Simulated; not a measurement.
## Single-point calculation, with input and output: Al16In15Sb32Mo (charge +1) (part 2 of 2)

Al16In15Sb32Mo (defect cell, 64 atoms in the cell, total charge +1); DFT PBE, scalar-relativistic, plane waves, PAW, spin-polarised; cutoff 420 eV, 1×1×1 k-mesh, Gaussian smearing of 0.05 eV, collinear spins. The structure derives from a Materials Project entry.

**Output, continued**
```
--- Forces (eV/Å), atoms counted from 1 ---
  atom   1  Al     0.01809123     0.00753554     0.01647068
  atom   2  Al     0.01411303    -0.01990666     0.00908436
  atom   3  Al     0.00070533    -0.00620203     0.03047053
  atom   4  Al     0.02035012    -0.03280691    -0.06106879
  atom   5  Al    -0.00691161     0.01131279     0.00705275
  atom   6  Al     0.04115366     0.00710995    -0.05839988
  atom   7  Al     0.00716428     0.00257937    -0.01073943
  atom   8  Al     0.02324005    -0.01674960    -0.01939237
  atom   9  Al     0.01334968    -0.01147448    -0.00840815
  atom  10  Al     0.00760496    -0.00465891    -0.01989065
  atom  11  Al    -0.00385586    -0.00807585    -0.01753091
  atom  12  Al    -0.00997307     0.01729354    -0.02379249
  atom  13  Al    -0.00127285     0.01527214     0.00273668
  atom  14  Al    -0.00797333    -0.00283105    -0.01237363
  atom  15  Al    -0.03250927     0.01266273    -0.03907784
  atom  16  Al    -0.01391106     0.01688712    -0.01280364
  atom  17  Mo     0.03013106    -0.02547081     0.02639688
  atom  18  In    -0.00217578     0.00127476     0.01192708
  atom  19  In     0.00284318    -0.02091026     0.00517660
  atom  20  In    -0.02095824     0.00177521     0.04541317
  atom  21  In     0.01797369    -0.00656119     0.01606077
  atom  22  In    -0.02293239     0.01192264     0.02497267
  atom  23  In    -0.01318386     0.00423186    -0.00216552
  atom  24  In    -0.00419275     0.00095095     0.01305282
  atom  25  In    -0.01010755     0.00585916     0.01908869
  atom  26  In    -0.01455723     0.00499274     0.00116007
  atom  27  In    -0.01337528     0.02525580     0.02855116
  atom  28  In    -0.00019333    -0.00479052     0.01257836
  atom  29  In    -0.00991409    -0.01354759     0.03220590
  atom  30  In    -0.01556455     0.01157124     0.00041645
  atom  31  In    -0.00025261     0.00937525     0.02490267
  atom  32  In     0.00366720    -0.00688964     0.00167690
  atom  33  Sb     0.00168382    -0.01650893    -0.02758519
  atom  34  Sb     0.01477611     0.00530073    -0.03411039
  atom  35  Sb    -0.00554281     0.00592088    -0.00807771
  atom  36  Sb    -0.00701157     0.01314419    -0.02213733
  atom  37  Sb     0.00150576     0.00029625    -0.01603990
  atom  38  Sb     0.00581543    -0.00102382    -0.02271438
  atom  39  Sb     0.00675143    -0.00701221     0.01274111
  atom  40  Sb     0.01616064    -0.00901759    -0.00103462
  atom  41  Sb     0.01669261    -0.00601444    -0.00920021
  atom  42  Sb     0.01247024    -0.00698711     0.01045881
  atom  43  Sb    -0.00621025    -0.01364988    -0.03071674
  atom  44  Sb     0.02677393    -0.00778812    -0.00115091
  atom  45  Sb     0.00548753     0.01046721    -0.01897381
  atom  46  Sb     0.00228331    -0.00594470     0.01935058
  atom  47  Sb    -0.05776077     0.01678740     0.04724496
  atom  48  Sb    -0.03874651     0.03864709     0.05491848
  atom  49  Sb     0.02887101    -0.02130369     0.08507689
  atom  50  Sb     0.02800192    -0.01414954     0.02985825
  atom  51  Sb    -0.02531185     0.02024848     0.01235198
  atom  52  Sb     0.00265900     0.02130431    -0.02580791
  atom  53  Sb    -0.02263220     0.01498690     0.01362692
  atom  54  Sb    -0.00882671    -0.01144985    -0.02401853
  atom  55  Sb    -0.00494158    -0.00253083     0.00415170
  atom  56  Sb    -0.00595093     0.00312216     0.00032374
  atom  57  Sb     0.00113341     0.00403701     0.00099534
  atom  58  Sb     0.01351891    -0.00588278    -0.01164135
  atom  59  Sb     0.01300550    -0.01309790     0.00075806
  atom  60  Sb    -0.00707891    -0.02372884    -0.01020581
  atom  61  Sb     0.00807673    -0.00151110    -0.01640215
  atom  62  Sb     0.01007821     0.01904705    -0.00918689
  atom  63  Sb     0.00381826    -0.00084049    -0.03070518
  atom  64  Sb    -0.02613878     0.00815268    -0.01589407
  max |Σ_I F_I| component: 1.64e-5 eV/Å
--- Band table (eV) ---
  k-point 0 ↑: bands = ["-54.7723", "-29.0040", "-28.9734", "-28.9109", "-22.2073", "-22.2012", "-22.1891", "-22.1821", "-22.1776", "-22.1684", ... 233 levels left out ..., "-3.5323", "-3.2702", "-3.2639", "-3.1126", "-3.0989", "-2.9384", "-2.9174", "-2.8827", "-2.8492", "-2.8440", "-2.8150", "-2.8114", "-2.7989", "-2.7842", "-2.7658", "-2.7172", "-2.5829", "-2.5392", "-2.5201", "-2.5067", "-2.4944", "-2.4515", "-2.4438", "-2.3752", "-2.3636", "-2.3063", "-2.3020", "-2.2949", "0.7697",
      "0.9035", "0.9337", "0.9399", "0.9476", "0.9611", "0.9753", "1.0042", "1.0228", "1.0365", "1.0456", "1.0695", "1.1237", "1.1390", "1.1447", "1.1514", "1.1696", "1.2742", "1.3671", "1.3852", "1.5728", "1.6518", "1.7815", "1.9044", "2.2205", "2.4040", "2.5397", "2.9014", "3.0130", "3.0830", "3.3021", "3.3331", "3.4535", "3.4993", "3.5128", "3.5319", "3.6606", "3.6712", "3.7438", "3.7556", "3.7911",
      "3.8523", "3.8780", "3.8903", "3.9098", "3.9410", "3.9634", "3.9875", "3.9922", "4.0268", "4.0445", "4.1466", "4.1617", "4.2285", "4.2461", "4.2581", "4.2868", "4.3435", "4.3600", "4.4060", "4.4373", "4.5132", "4.5581", "4.5622", "4.6105", "4.6332", "4.6585", "4.7057", "4.7218", "4.7313", "4.8055", "4.8247", "4.8346", "4.8745", "5.0018", "5.0544", "5.0959", "5.1297", "5.2611", "5.2622", "5.2838",
      "5.2942", "5.3433", "5.3750", "5.3890", "5.4337", "5.4411", "5.5518", "5.5741", "5.6921", "5.7319", "5.7399", "5.8855", "5.9344", "6.0203", "6.1484", "6.2444", "6.3341", "6.6030", "6.7302", "7.0422", "7.1247", "7.2541", "7.3132", "7.5307", "7.6357", "7.6561", "7.6637", "7.6746", "7.7220", "7.7888", "7.8025", "7.8103", "7.8219", "7.8286", "7.8675", "7.8910", "8.0792", "8.0922", "8.0980", "8.1158",
      "8.1658", "8.1911", "8.3057", "8.3852", "8.4793", "8.5311", "8.5399", "8.5485", "8.5646", "8.5767", "8.5928", "8.6105", "8.7001", "8.7442", "8.8864", "8.9852", "9.2166", "9.2286", "9.3918", "9.4210", "9.5592", "9.6696", "9.6819", "9.6940", "9.7203", "9.7454", "9.8688", "9.8768", "9.9323", "9.9481", "9.9737", "9.9913", "9.9954", "10.0331", "10.0451", "10.0764", "10.1050", "10.1279", "10.1482", "10.1698",
      "10.1811", "10.1986", "10.2186", "10.2615", "10.2958", "10.3080", "10.3487", "10.3684", "10.3842", "10.4132", "10.4892"]
  k-point 0 ↓: bands = ["-53.8559", "-27.9619", "-27.9477", "-27.9237", "-22.2134", "-22.2081", "-22.1952", "-22.1889", "-22.1856", "-22.1754", ... 233 levels left out ..., "-3.5260", "-3.2670", "-3.2628", "-3.1063", "-3.0962", "-2.9407", "-2.9142", "-2.8808", "-2.8488", "-2.8378", "-2.8147", "-2.8100", "-2.7978", "-2.7834", "-2.7623", "-2.7157", "-2.5849", "-2.5409", "-2.5158", "-2.5058", "-2.4869", "-2.4524", "-2.4371", "-2.3751", "-2.3635", "-2.3047", "-2.3012", "-2.2951", "0.7812",
      "0.9265", "0.9435", "0.9471", "0.9564", "0.9640", "0.9779", "1.0076", "1.0296", "1.0450", "1.0532", "1.0795", "1.1306", "1.1463", "1.1518", "1.1583", "1.1765", "1.2824", "1.3746", "1.3940", "1.5853", "1.6608", "1.8013", "1.9169", "2.2539", "2.4249", "2.5554", "2.9355", "3.0386", "3.1003", "3.3503", "3.3937", "3.4623", "3.5182", "3.5398", "3.5701", "3.6937", "3.7153", "3.7714", "3.7792", "3.8185",
      "3.8791", "3.8917", "3.9004", "3.9318", "3.9799", "3.9838", "4.0132", "4.0271", "4.0500", "4.0546", "4.1619", "4.2356", "4.2419", "4.2604", "4.2681", "4.3004", "4.4104", "4.4340", "4.4773", "4.4971", "4.5294", "4.5629", "4.5867", "4.6587", "4.6842", "4.7064", "4.7141", "4.7408", "4.7648", "4.8284", "4.8555", "4.8836", "4.9196", "5.0670", "5.1503", "5.1583", "5.2194", "5.2663", "5.2709", "5.2871",
      "5.3168", "5.3650", "5.4016", "5.4303", "5.4505", "5.5021", "5.6360", "5.6461", "5.7337", "5.7426", "5.7461", "5.9548", "6.0547", "6.2592", "6.3439", "6.6056", "6.7043", "6.8316", "6.8736", "7.0829", "7.1323", "7.3826", "7.4962", "7.6427", "7.6602", "7.6698", "7.6856", "7.6903", "7.7801", "7.8170", "7.8177", "7.8333", "7.8500", "7.8697", "7.9086", "7.9887", "8.0842", "8.1012", "8.1228", "8.1292",
      "8.1944", "8.2686", "8.3715", "8.4258", "8.4933", "8.5390", "8.5560", "8.5695", "8.5779", "8.6056", "8.6482", "8.6715", "8.7575", "8.8243", "8.9033", "9.0165", "9.2285", "9.2412", "9.4129", "9.4717", "9.5688", "9.6798", "9.6962", "9.7065", "9.7420", "9.7659", "9.8738", "9.8865", "9.9391", "9.9548", "9.9817", "9.9970", "10.0075", "10.0539", "10.0625", "10.0986", "10.1175", "10.1364", "10.1583", "10.1886",
      "10.1942", "10.2175", "10.2382", "10.2771", "10.3089", "10.3239", "10.3642", "10.3863", "10.4168", "10.4349", "10.5039"]
--- Löwdin populations: 64 sites ---
  site symbol       q [e]    m [muB]
     0     Al      2.9260     0.0252
     1     Al      2.9266     0.0234
     2     Al      2.9227     0.0202
     3     Al      2.9160     0.0270
     4     Al      2.9101    -0.0011
     5     Al      2.9174     0.0262
     6     Al      2.9084     0.0019
     7     Al      2.9048     0.0008
     8     Al      2.9105     0.0020
     9     Al      2.9052    -0.0005
    10     Al      2.9118     0.0012
    11     Al      2.9059    -0.0001
    12     Al      2.9084    -0.0004
    13     Al      2.9080     0.0001
    14     Al      2.9196     0.0253
    15     Al      2.9049    -0.0007
    16     Mo     13.8649     1.7727
    17     In     13.0565     0.0567
    18     In     12.9960     0.0411
    19     In     12.9825     0.0002
    20     In     12.9923     0.0362
    21     In     12.9877     0.0008
    22     In     12.9913     0.0102
    23     In     12.9878     0.0005
    24     In     12.9934    -0.0021
    25     In     12.9853    -0.0005
    26     In     13.0102     0.0364
    27     In     12.9891     0.0034
    28     In     13.0074     0.0355
    29     In     12.9903     0.0015
    30     In     12.9871    -0.0002
    31     In     12.9849     0.0009
    32     Sb     14.9649    -0.0046
    33     Sb     14.9644    -0.0028
    34     Sb     14.9708     0.0016
    35     Sb     14.9449     0.0836
    36     Sb     14.9693    -0.0009
    37     Sb     14.9643    -0.0527
    38     Sb     14.9691     0.0005
    39     Sb     14.9556    -0.0058
    40     Sb     14.9692    -0.0013
    41     Sb     14.9539    -0.0020
    42     Sb     14.9623    -0.0012
    43     Sb     14.9508     0.0142
    44     Sb     14.9685    -0.0006
    45     Sb     14.9456    -0.0017
    46     Sb     14.9081    -0.0762
    47     Sb     14.9078    -0.0750
    48     Sb     15.0172    -0.0587
    49     Sb     14.9789     0.0204
    50     Sb     14.9878     0.0032
    51     Sb     14.9824    -0.0028
    52     Sb     14.9853     0.0021
    53     Sb     14.9849     0.0000
    54     Sb     14.9884     0.0014
    55     Sb     14.9904     0.0007
    56     Sb     14.9895    -0.0017
    57     Sb     14.9817    -0.0020
    58     Sb     14.9885     0.0037
    59     Sb     14.9878    -0.0033
    60     Sb     14.9831     0.0011
    61     Sb     14.9892    -0.0017
    62     Sb     14.9789    -0.0042
    63     Sb     14.9704    -0.0059
  spilling = 0.002083 (of n_electrons = 736.000000)
--- Bader charges: 64 sites ---
  site symbol  charge [e]  shift [e]    m [muB]
     0     Al      1.5990     0.0035     0.0114
     1     Al      1.5919     0.0035     0.0105
     2     Al      1.6001     0.0033     0.0087
     3     Al      1.6177     0.0034     0.0123
     4     Al      1.6491     0.0031    -0.0001
     5     Al      1.6149     0.0033     0.0120
     6     Al      1.6440     0.0031     0.0007
     7     Al      1.6466     0.0031     0.0008
     8     Al      1.6385     0.0031     0.0006
     9     Al      1.6526     0.0031    -0.0004
    10     Al      1.6368     0.0031     0.0002
    11     Al      1.6526     0.0030     0.0001
    12     Al      1.6480     0.0031    -0.0004
    13     Al      1.6461     0.0031     0.0001
    14     Al      1.6140     0.0033     0.0115
    15     Al      1.6591     0.0031    -0.0003
    16     Mo      0.4767     0.0002     1.6225
    17     In      0.4481     0.0001     0.0378
    18     In      0.4857     0.0001     0.0318
    19     In      0.5093     0.0003     0.0006
    20     In      0.4872     0.0001     0.0280
    21     In      0.5065     0.0003     0.0008
    22     In      0.4941     0.0002     0.0070
    23     In      0.5078     0.0003     0.0005
    24     In      0.4970     0.0003     0.0006
    25     In      0.5072     0.0003    -0.0003
    26     In      0.4801     0.0001     0.0263
    27     In      0.5052     0.0003     0.0029
    28     In      0.4800     0.0001     0.0257
    29     In      0.5059     0.0003     0.0013
    30     In      0.5074     0.0003    -0.0002
    31     In      0.5052     0.0003     0.0003
    32     Sb     -0.7890     0.0005    -0.0017
    33     Sb     -0.7816     0.0005    -0.0006
    34     Sb     -0.8000     0.0004     0.0015
    35     Sb     -0.7598     0.0005     0.0801
    36     Sb     -0.7968     0.0004    -0.0008
    37     Sb     -0.7090     0.0008     0.0086
    38     Sb     -0.7990     0.0004     0.0008
    39     Sb     -0.7747     0.0006    -0.0021
    40     Sb     -0.7969     0.0005    -0.0010
    41     Sb     -0.7742     0.0006     0.0013
    42     Sb     -0.7745     0.0004     0.0011
    43     Sb     -0.7696     0.0005     0.0147
    44     Sb     -0.7951     0.0004    -0.0003
    45     Sb     -0.7628     0.0006     0.0036
    46     Sb     -0.6742     0.0010    -0.0099
    47     Sb     -0.6848     0.0010    -0.0066
    48     Sb     -1.2488     0.0030     0.0183
    49     Sb     -1.2877     0.0023     0.0227
    50     Sb     -1.2993     0.0024     0.0052
    51     Sb     -1.3012     0.0024    -0.0010
    52     Sb     -1.2922     0.0023     0.0038
    53     Sb     -1.3107     0.0024     0.0026
    54     Sb     -1.3000     0.0023     0.0019
    55     Sb     -1.3130     0.0024     0.0016
    56     Sb     -1.3082     0.0024    -0.0013
    57     Sb     -1.2948     0.0024     0.0001
    58     Sb     -1.3109     0.0023     0.0061
    59     Sb     -1.2984     0.0023    -0.0020
    60     Sb     -1.2985     0.0023     0.0037
    61     Sb     -1.3080     0.0023    -0.0004
    62     Sb     -1.3067     0.0024    -0.0011
    63     Sb     -1.2943     0.0025    -0.0022
  estimated error of the sums over rays = 4.5e-4 e
```

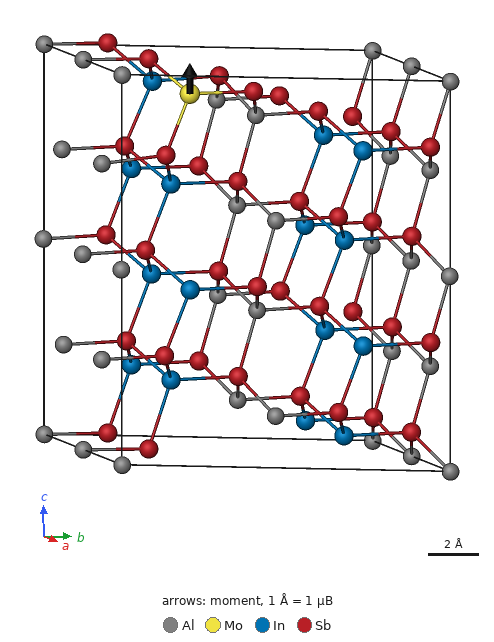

Figure 1. Magnetic moments of the sites as black arrows (ball-and-stick view of the cell of the calculation, seen slightly off an axis); small moments hardly show. The run is collinear, so the axis drawn is arbitrary. Site moments: Mo17 (1.25 μB). They are counted near the atoms and needn't add up to the moment of the cell. Atoms are counted from 1 in the order of the input.

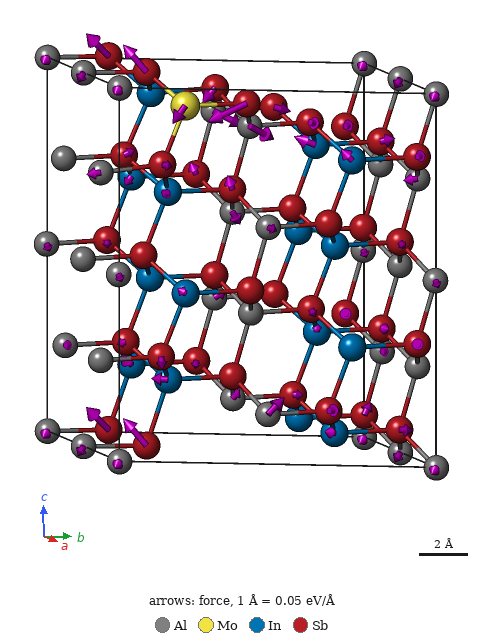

Figure 2. Forces on the atoms as pink arrows (ball-and-stick view of the cell of the calculation, seen slightly off an axis); the smallest are left out. The largest act on Sb49 (0.09 eV/Å); Sb47, Sb48 (0.08 eV/Å); Al4, Al6 (0.07 eV/Å); Al15 (0.05 eV/Å), among others. Atoms are counted from 1 in the order of the input and aren't labelled in the picture. 

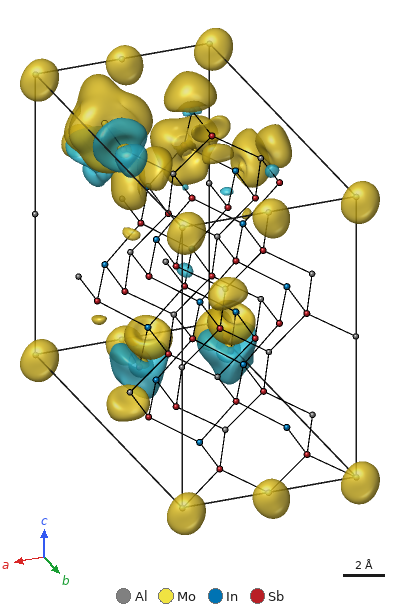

Figure 3. Isosurfaces of the magnetisation density (up minus down) at +0.002 (yellow) and −0.002 e/Å³ (cyan), seen at an oblique angle. Sticks mark near contacts. The outline is the calculation cell. The largest spin moments sit on Mo: +1.3 μB in one cell of 64 atoms: a single local moment. The cell of the calculation (64 atoms) carries 2.0 μB net. In a PAW calculation such maps are meaningful between the atoms, not at the nuclei.

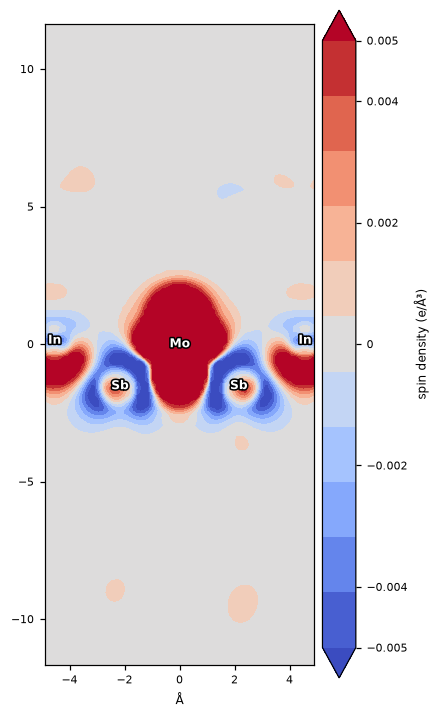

Figure 4. Spin density on the (011) plane of the calculation cell. The section cuts through Mo, In and Sb sites. The largest spin moments sit on Mo: +1.3 μB in one cell of 64 atoms: a single local moment. The cell of the calculation (64 atoms) carries 2.0 μB net.

Time and hardware: the run behind this (64 atoms in its input) took 2.7 min of wall time on 8 threads of Arm Neoverse V1, with a peak memory of 5 GiB. Command: `dft run input.yaml --threads 8 --pin off --max-ram 16384MiB --backend cpu --events-out ev --progress --plain --runs-dir out`. The host was shared, and the program was a development build.
